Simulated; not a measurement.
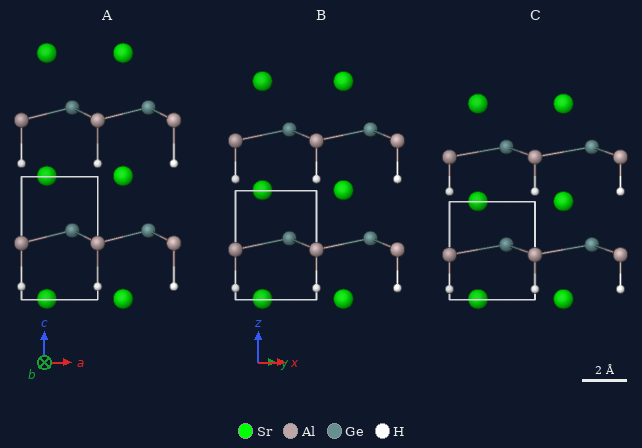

Energy scan for solid SrAlGeH (P3m1), in which the ratio of the cell's length along z to its lengths across, counted as 1 for the reference, is changed at fixed volume (a c/a path), with the atoms kept at their fractional coordinates. x, y and z are the Cartesian axes of the input. The picture is a ball-and-stick view of the cell of the calculation, repeated 2 × 2 × 2 with one cell outlined, seen along the b axis.

Method: DFT PBEsol, scalar-relativistic, plane waves, PAW. Set-up: plane-wave cutoff 420 eV; k-point mesh 9 × 9 × 6; occupations gaussian; smearing width 0.05 eV; no spin polarisation. Energies (free energies at the smearing named) are counted from the cell as listed in its source, which wasn't relaxed.

Question: Rank the frames from lowest to highest energy.

Answer: Lowest first: B (the relative ratio 1.00, 0.0 meV/atom), C (the relative ratio 0.85, 95.2 meV/atom), A (the relative ratio 1.20, 114.6 meV/atom). Over the whole scan: of the computed points the lowest is at the relative ratio 1.00, 0.0 meV/atom. The unrelaxed reference is under a pressure of −1.9 GPa. The distortion keeps the space group P3m1. At the relative ratio 1.20 the cell of the drawing goes a 4.266 → 4.014 Å, b 4.266 → 4.014 Å, c 4.967 → 5.609 Å.

Timing: 5 of the runs behind this (PBEsol single point; inputs of 4 atoms) took 11 to 13 s of wall time each (median 13 s), on one thread (processor not recorded). The program was a development build.
